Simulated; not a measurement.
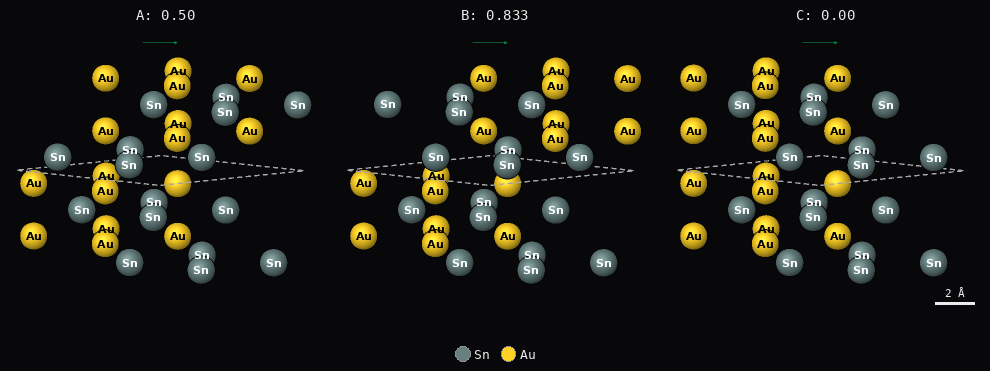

A scan of crystalline SnAu (P6_3/mmc): the crystal above a cut along the (0 0 1) plane of the conventional cell (between a plane of Au below and one of Sn above, 1.40 Å apart) is slid rigidly by fractions of an in-plane lattice vector 7.54 Å long (a generalised stacking fault). One cut stands in each cell, which starts 11.2 Å high; nothing is relaxed, and the dashed outline marks the cut, the arrow on top the direction of slip. Style: spheres-only. Shown: the layers on both sides of the cut, from the side, nearly along the cut plane.

Computed with an electronic-structure code, DFT r2SCAN, scalar-relativistic, plane waves, PAW. (plane-wave cutoff 500 eV; k-point mesh 12 × 12 × 5; occupations gaussian; smearing width 0.15 eV; no spin polarisation). Energies (free energies at the smearing named) are counted from the relaxed crystal.

Rank the frames from lowest to highest energy.

Lowest first: C (the slip 0.00, 0 mJ/m²), B (the slip 0.833, 568 mJ/m²), A (the slip 0.50, 7722 mJ/m²). Over the whole scan: the curve starts and ends at zero, since a full lattice vector restores the crystal. Its highest computed point is 7722 mJ/m² at slip 0.50. The points are too sparse to place its extrema closely. Relaxation across the fault would lower the values.

Timing: 5 of the runs behind this (r2SCAN single point; inputs of 8 atoms) took 27 s to 2 min of wall time each (median 1.9 min), on 2 threads of Intel Xeon 6975P-C (Granite Rapids). Launch command: `dft run input.yaml --threads 2 --pin off --max-ram 5120MiB --backend cpu --events-out ev --progress --plain --runs-dir out`. The hosts were shared, and the program was a development build.
